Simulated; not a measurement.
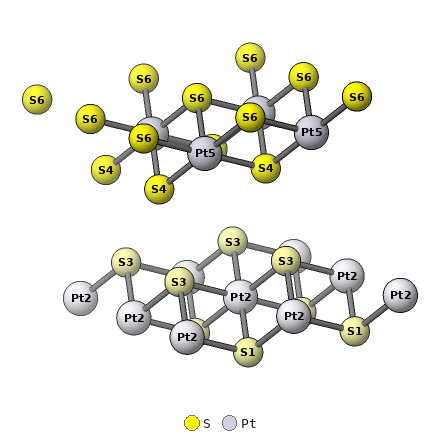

The system is a bilayer of two PtS₂ sheets (1T type) (6 atoms in the cell); the picture shows the structure at the first grid point; the lower layer is drawn fainter. The upper layer of a bilayer is slid over the lower one; relaxed at each slide: nothing; the origin of the map has S4 above S3; the distance between the facing planes is held at 3.24 Å. Places are given modulo a cell vector. The map is drawn in real space over the plane of the slide. The grid has 6 × 6 points; 10 points were computed and 26 follow by symmetry. Energies: meV/Å², counted from the lowest grid point. At a held distance the lowest stacking need not be the one that binds best once the distance relaxes. The calculation used an electronic-structure code, DFT PBE+D3(BJ), scalar-relativistic, plane waves, PAW. Settings: cutoff 420 eV, k-mesh 9×9×1, gaussian smearing 0.05 eV, no spin polarisation.

Its coordinates:

```yaml
crystal:
  lattice:
    - [3.54153, 0.00000, 0.00000]
    - [-1.77076, 3.06705, 0.00000]
    - [0.00000, 0.00000, 22.46707]
  atoms:
    - { symbol: S, position: [0.66669, 0.33335, 0.20029] }
    - { symbol: Pt, position: [0.00000, 0.00000, 0.25557] }
    - { symbol: S, position: [0.33333, 0.66667, 0.31083] }
    - { symbol: S, position: [0.33333, 0.66667, 0.45504] }
    - { symbol: Pt, position: [0.66666, 0.33335, 0.51032] }
    - { symbol: S, position: [0.00000, 0.00002, 0.56559] }
```

Range: slide of the upper layer along the first cell vector from 0.000 to 0.833; slide of the upper layer along the second cell vector from 0.000 to 0.833.

> Predict the map.

The lowest grid point is at (2/6, 4/6) of the cell vectors. There is a further well near (4/6, 2/6) of the cell vectors (0.6 meV/Å² above the lowest at that grid point). The highest grid point, (0/6, 0/6) of the cell vectors, lies 9.0 meV/Å² above the lowest. On the interpolated surface the easiest way out of the lowest well to the well at (4/6, 2/6) of the cell vectors passes a barrier of about 1.1 meV/Å². Facing atoms of the upper layer at the lowest point: S above S of a deeper plane, the Pt behind them above Pt; at the highest: S above S, the Pt behind them above S.

| second ↓, first → | 0/6 | 1/6 | 2/6 | 3/6 | 4/6 | 5/6 |
| --- | --- | --- | --- | --- | --- | --- |
| 5/6 | 6.8 | 3.6 | 0.9 | 0.9 | 3.6 | 6.8 |
| 4/6 | 2.8 | 0.9 | 0.0 | 0.9 | 2.8 | 3.9 |
| 3/6 | 1.0 | 0.9 | 0.9 | 1.0 | 1.3 | 1.3 |
| 2/6 | 2.8 | 3.6 | 2.8 | 1.3 | 0.6 | 1.3 |
| 1/6 | 6.8 | 6.8 | 3.9 | 1.3 | 1.3 | 3.9 |
| 0/6 | 9.0 | 6.8 | 2.8 | 1.0 | 2.8 | 6.8 |

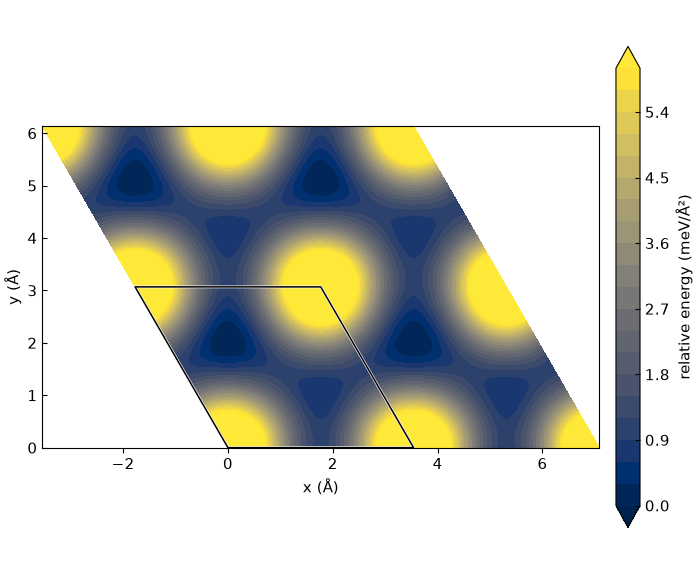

Drawn: filled contours, the outline of one cell of the 2 × 2 shown, one colour for all values above the top of the scale. Between grid points the surface is interpolated.

The whole map (10 points run) took 4.4 min on 1 thread of Intel(R) Xeon(R) Platinum 8259CL CPU @ 2.50GHz (Skylake/Cascade Lake) (shared host).

PAW datasets: the set soft_1.
